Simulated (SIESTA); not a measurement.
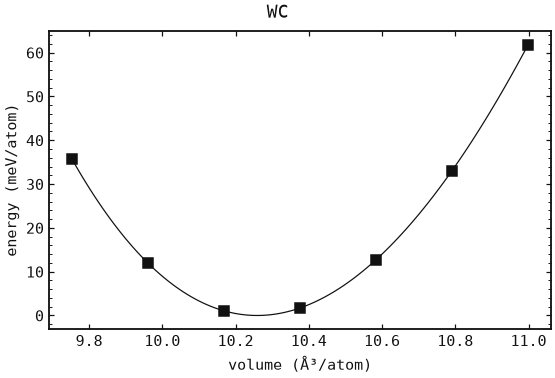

The figure shows the energy against volume for WC, space group P-6m2 (No. 187).

Structure:
```xyz
2
Lattice="2.9065 0.0000 0.0000 -1.4532 2.5171 0.0000 0.0000 0.0000 2.8366" Properties=species:S:1:pos:R:3 pbc="T T T"
W     0.0000    0.0000    0.0000
C     1.4533    0.8390    1.4183
```

Calculation (SIESTA 5.4.2): DFT in numerical atomic orbitals with pseudopotentials, no spin polarisation; energies at scaled volumes of the given cell, shape and fractions fixed, counted from the fit's minimum, third-order Birch-Murnaghan fit. Level: LDA.

k mesh 10×10×9; occupations Fermi–Dirac; smearing width 0.05 eV; potentials PseudoDojo 0.4 standard, converted to PSML, two zetas on semicore shells; program settings basis DZP, mesh cutoff 800 Ry.

This calculation gives: equilibrium volume 10.26 Å³/atom and bulk modulus 420 GPa.

Now the level changes from LDA to PBE. What happens?

The equilibrium volume rises from 10.26 to 10.68 Å³/atom (+4.1 %) and the bulk modulus falls from 420 to 380 GPa (−10 %). As usual, the local density approximation binds more tightly than this gradient-corrected functional.

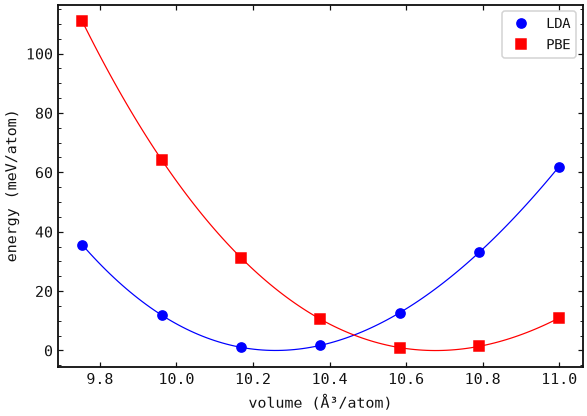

The two results together.

For both, limits of the calculation: mulliken charges mean little with such far-reaching orbitals; short basis over semicore shells; the atomic fractions, and in a volume scan the shape, are frozen while scaling, which makes layered, chain and framework solids too stiff.

V0 and the bulk modulus come from third-order Birch–Murnaghan fits.

Wall-clock times with 2 atoms in the input: LDA single point (7 runs), 52 to 62 s each; PBE single point (7 runs), 66 to 78 s each; LDA equation of state, 6.7 min; PBE equation of state, 8.4 min. They ran on one thread of Arm Neoverse V1 or Arm Neoverse V2. Each time covers all that its run computed. The hosts were shared with other jobs, which can slow a run.
